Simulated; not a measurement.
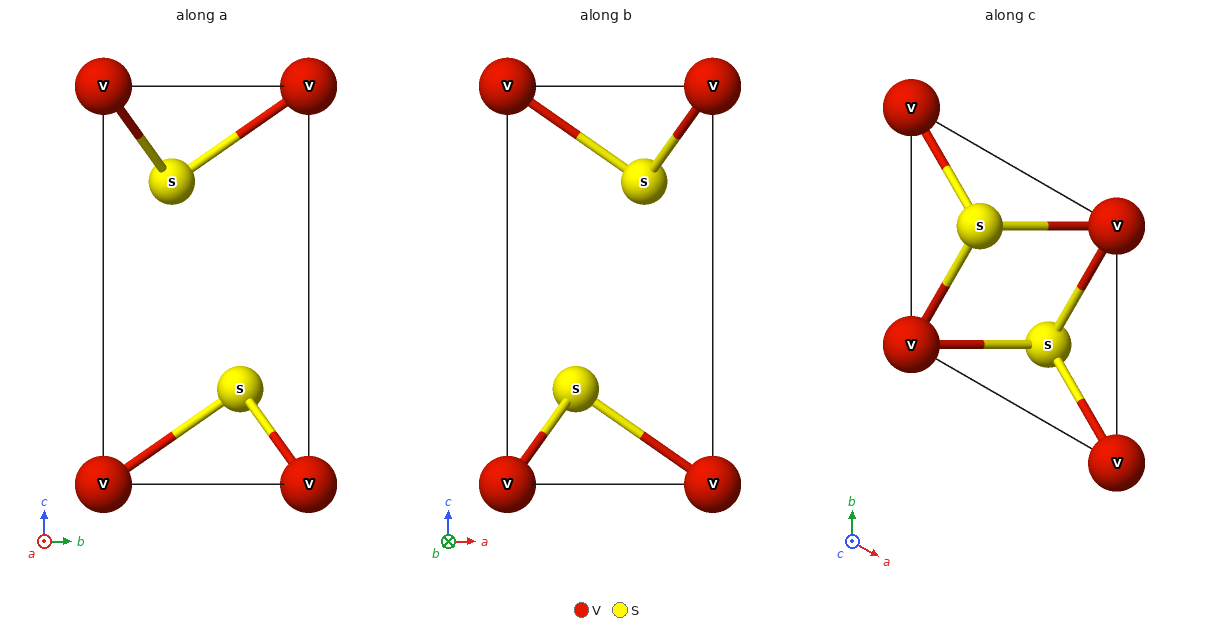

We look at a ball-and-stick model of the crystal along the a axis, along the b axis and along the c axis. One conventional unit cell is framed, with atoms on its boundary repeated.

Bonding distances used: S–V up to 2.97 Å (cut-off distances).

The composition is VS$_{2}$.

> Which prototype does it follow?

Cadmium iodide (CdI₂, 1T) type.

> To which atoms is each S bonded?

Each S has three V in a trigonal pyramidal arrangement.

> Describe the connectivity.

The contacts within bonding distance build VS2 layers parallel to (001).

Provenance: a structure listed in the Materials Project. The cell was then strained or its atoms displaced on purpose. An electronic-structure calculation with the program was run on it.

Time and hardware: the run behind this (3 atoms in its input) took 5.5 s of wall time on 2 threads of Intel Xeon 6975P-C (Granite Rapids), with a peak memory of 0.56 GiB. The host was shared with other jobs. The program was a development build.
